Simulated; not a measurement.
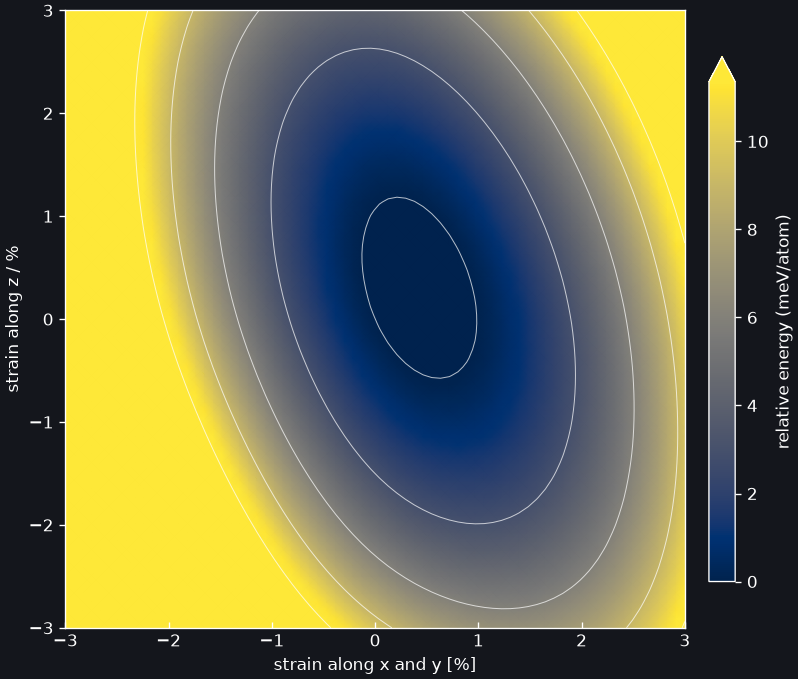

Energy landscape of MgTe (P6_3/mmc, No. 194; 4 atoms in the cell). 
- The cell is strained homogeneously, by one strain along x and y and another along z, with fractional coordinates fixed (x along [1 0 0], z along [0 0 1] of the conventional cell).
- First axis: strain along x and y. Second axis: strain along z.
- The grid has 5 × 5 points.
- Points are written as (first, second).
- All energies are given in meV/atom relative to the lowest grid point.
- The reference cell is the one listed in the database, not relaxed at this level.
- These are results of an electronic-structure code, DFT PBE, scalar-relativistic, plane waves, PAW, not measurements. Settings: cutoff 420 eV, k-mesh 9×9×4 in the order of the run's cell vectors, gaussian smearing 0.05 eV, no spin polarisation.

In the figure: a smooth colour map with a few white contour lines, one colour for all values above the top of the scale. Between grid points the surface is interpolated. 

Question: Summarise what can be read from the map.

Answer: The lowest grid point is at (0.0 %, 0.0 %). The bottom of the well lies between grid points, at about (0.4 %, 0.3 %), about 0.53 meV/atom lower on the interpolated surface. No other kind of well shows on this grid. The highest grid point, (−3.0 %, −3.0 %), lies 43.3 meV/atom above the lowest. Round the minimum the valley is somewhat tilted: raising strain along x and y shifts the best value of strain along z downwards (coupling k₁₂/√(k₁₁k₂₂) about 0.4). The gap on the k-mesh is 0.8 eV at the lowest point and runs from 0.6 to 0.9 eV over the map.

Grid values (meV/atom):

| strain along z ↓, strain along x and y → | −3.0 | −1.5 | 0.0 | 1.5 | 3.0 |
| --- | --- | --- | --- | --- | --- |
| 3.0 | 20.0 | 7.6 | 4.2 | 9.1 | 21.2 |
| 1.5 | 20.2 | 5.7 | 0.5 | 3.7 | 14.4 |
| 0.0 | 23.9 | 7.2 | 0.0 | 1.4 | 10.5 |
| −1.5 | 31.6 | 12.4 | 3.0 | 2.4 | 9.7 |
| −3.0 | 43.3 | 21.5 | 9.7 | 6.9 | 12.2 |
